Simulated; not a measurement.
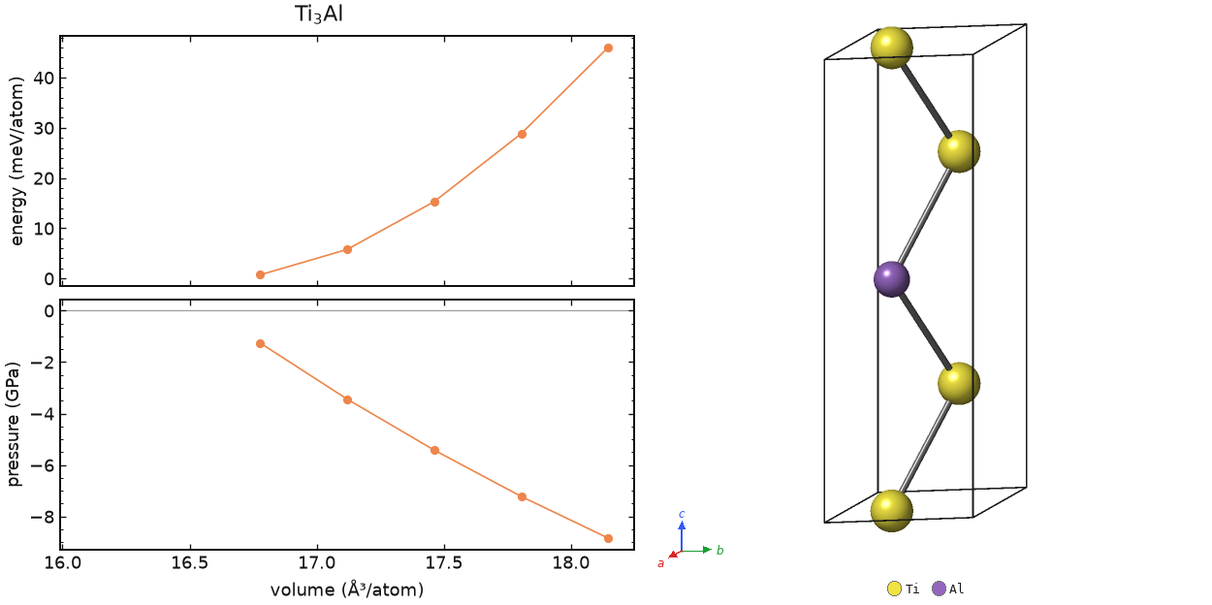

The figure shows the energy and pressure against volume for Ti₃Al, space group P-6m2 (No. 187). The conventional cell is drawn beside the plot.

Cell as given: a = 2.928 Å, b = 2.928 Å, c = 9.226 Å, α = 90.00°, β = 90.00°, γ = 120.00°; 4 atoms.

Computed with an electronic-structure code: all-electron LAPW DFT, no spin polarisation; energies at scaled volumes of the given cell, shape and fractions fixed, counted from the fit's minimum, third-order Birch-Murnaghan fit. Level: PBEsol.

- k mesh: 10×10×3
- occupations: Fermi–Dirac
- smearing width: 0.05 eV
- potentials: all electron LAPW, scalar relativistic
- program settings: basis error eV/atom 0.001

The points at volume 16.09 Å³/atom and 16.44 Å³/atom are left out of the plot. What values does the calculation give there?

```csv
volume (Å³/atom),energy (meV/atom),pressure (GPa)
16.09,5.80,3.79
16.44,0.58,1.14
```

Limits of the calculation: the atomic fractions, and in a volume scan the shape, are frozen while scaling, which makes layered, chain and framework solids too stiff.

The PBEsol equation of state behind this (4 atoms in its input) needed 1.8 min on 2 threads of Arm Neoverse V2. The host was shared with other jobs. The program was a development build.
